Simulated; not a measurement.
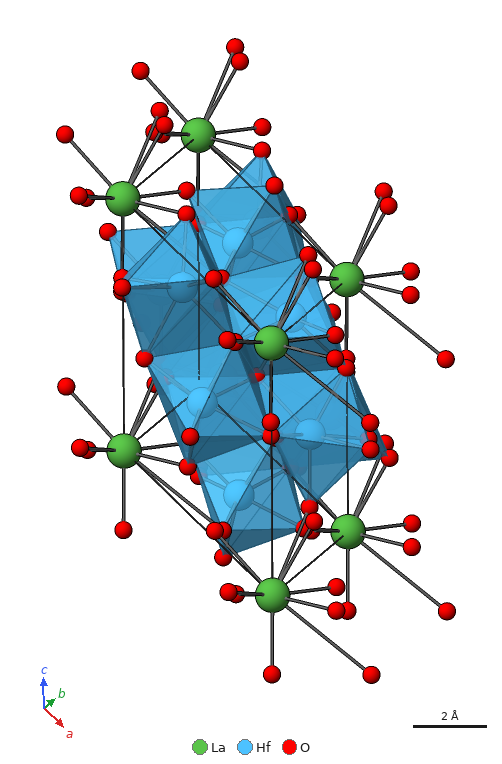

Polyhedral drawing of the structure, looking slightly off an axis. Atoms at the boundary of the simulation cell (the box) are drawn once for each face, edge or corner they touch. A few atoms beyond the faces are included. Cell: a = 6.691 Å, b = 7.264 Å, c = 7.264 Å, α = 90.91°, β = 116.23°, γ = 116.23°.

Chemical formula LaHf₇O₁₆. Apart from translations it has no symmetry (space group P1). The cell has 24 atoms, namely 1 La, 7 Hf, 16 O.

The starting point was a structure listed in the Materials Project, repeated into a supercell with a point defect put in. The atoms were relaxed in a fixed cell with DFT PBEsol, scalar-relativistic, plane waves, PAW.

Timing: the PBEsol relaxation behind this (24 atoms in its input) took 18 s on 8 threads of AMD EPYC 9B14 (Zen 4), with a peak memory of 1.3 GiB. The host was shared, and the program was a development build.
